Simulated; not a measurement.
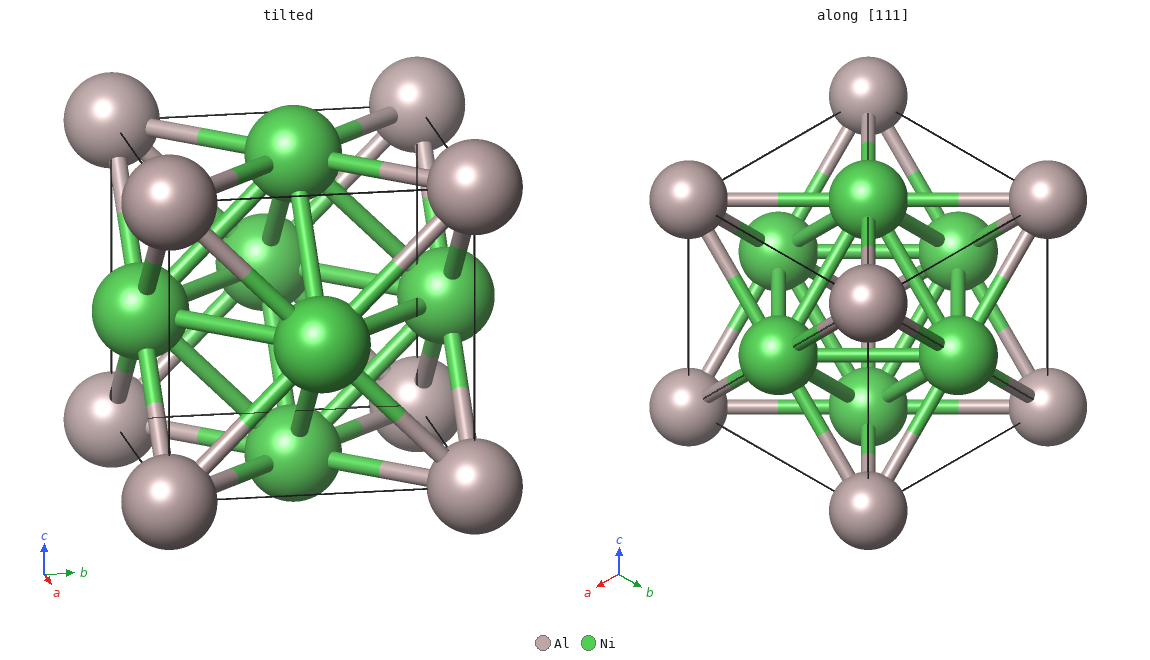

A ball-and-stick rendering, viewed slightly off an axis and along [111]. The edges of the conventional unit cell are marked.

- The material is AlNi3.
- Its lattice is primitive cubic, its space group Pm-3m (No. 221).
- The structure is of the kind named Cu₃Au (L1₂) type.
- Counting shared atoms by their share gives 1 Al, 3 Ni, or 4 atoms.
- Al bonds to twelve Ni in a cuboctahedral arrangement. Ni bonds to eight Ni and four Al in a cuboctahedral arrangement.
- The bonds build a three-dimensional framework.

The structure comes from a structure listed in the Materials Project. The cell was then strained or its atoms displaced on purpose. It was run through an electronic-structure code as a DFT input.

At this level of theory the cell isn't at rest (compressed, at 21 GPa), so its distances can differ from those at equilibrium, the more so the softer the solid.

A run of the PBE single point behind this (4 atoms in its input) took 25 s of wall time on one thread of Arm Neoverse V1. The host was shared, and the program was a development build.
